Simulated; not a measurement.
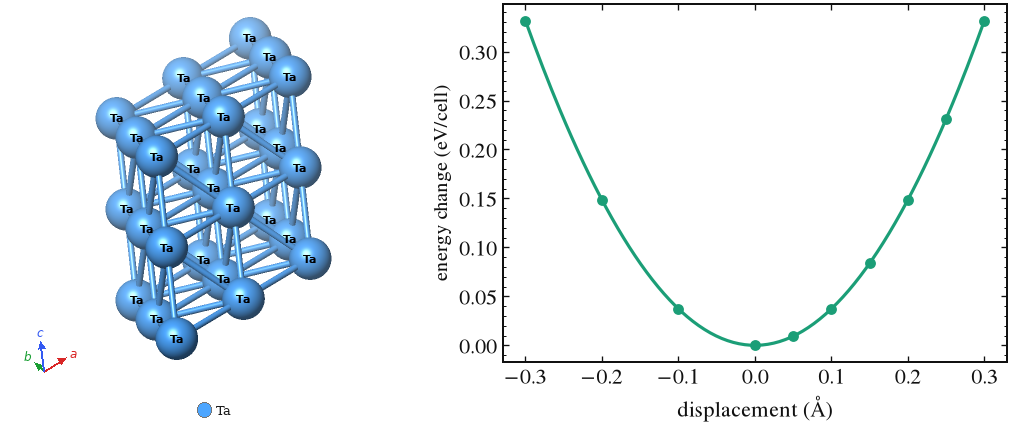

Plotted: energy change against displacement for Ta, space group Fm-3m (No. 225). The cell is drawn beside the plot.

Structure:
```
CELL_PARAMETERS angstrom
0.00000 4.22000 4.22000
4.22000 0.00000 4.22000
4.22000 4.22000 0.00000
ATOMIC_POSITIONS crystal
Ta 0.00000 0.00000 0.00000
Ta 0.00000 0.00000 0.50000
Ta 0.00000 0.50000 0.00000
Ta 0.00000 0.50000 0.50000
Ta 0.50000 0.00000 0.00000
Ta 0.50000 0.00000 0.50000
Ta 0.50000 0.50000 0.00000
Ta 0.50000 0.50000 0.50000
```

How it was computed, with an electronic-structure code: one atom of a crystal moved along a line, all else fixed, by plane-wave density functional theory with PAW datasets, free energies less that of the undisturbed cell, pressure positive in compression; scalar-relativistic. Level: PBEsol, no spin polarisation.

- wave cutoff: 420 eV
- k mesh: 10×10×10
- occupations: Gaussian
- smearing width: 0.15 eV
- k shift: (0, 0, 0) (mesh steps)
- start: as given
- moved atom: 1
- direction: (−0.7071, −0.7071, 0) (Cartesian unit vector)

The points at displacement −0.2, 0.1 and 0.3 follow from computed ones by symmetry.

From this curve and the settings, what does the calculation give for the force along the direction (sum over moved atoms) and pressure at the same points?

The force along the direction (sum over moved atoms) falls from 2.18 eV/Å at displacement −0.30 Å to −2.18 eV/Å at 0.30 Å, and changes sign near 0.00 Å. The pressure goes from −4.692 GPa at displacement −0.30 Å to −4.692 GPa at 0.30 Å, not monotonically, with a low of −5.922 GPa at 0.00 Å.

```json
{"displacement (Å)": "-0.30", "force along the direction (sum over moved atoms) (eV/Å)": "2.18", "pressure (GPa)": "-4.692"}
{"displacement (Å)": "-0.20", "force along the direction (sum over moved atoms) (eV/Å)": "1.48", "pressure (GPa)": "-5.369"}
{"displacement (Å)": "-0.10", "force along the direction (sum over moved atoms) (eV/Å)": "0.75", "pressure (GPa)": "-5.784"}
{"displacement (Å)": "0.00", "force along the direction (sum over moved atoms) (eV/Å)": "0.00", "pressure (GPa)": "-5.922"}
{"displacement (Å)": "0.05", "force along the direction (sum over moved atoms) (eV/Å)": "-0.37", "pressure (GPa)": "-5.888"}
{"displacement (Å)": "0.10", "force along the direction (sum over moved atoms) (eV/Å)": "-0.75", "pressure (GPa)": "-5.784"}
{"displacement (Å)": "0.15", "force along the direction (sum over moved atoms) (eV/Å)": "-1.11", "pressure (GPa)": "-5.611"}
{"displacement (Å)": "0.20", "force along the direction (sum over moved atoms) (eV/Å)": "-1.48", "pressure (GPa)": "-5.369"}
{"displacement (Å)": "0.25", "force along the direction (sum over moved atoms) (eV/Å)": "-1.83", "pressure (GPa)": "-5.063"}
{"displacement (Å)": "0.30", "force along the direction (sum over moved atoms) (eV/Å)": "-2.18", "pressure (GPa)": "-4.692"}
```

Limits of the calculation: reference crystal is not relaxed.

Timing: 7 of the runs behind this (PBEsol single point; inputs of 8 atoms) needed 23 s to 2.2 min of wall time each (median 97 s), on 2 threads of Intel Xeon at 2.5 GHz (Skylake/Cascade Lake). Launch command: `dft run input.yaml --threads 2 --pin off --max-ram 5120MiB --backend cpu --events-out ev --progress --plain --runs-dir out`. The hosts were shared, and the program was a development build.
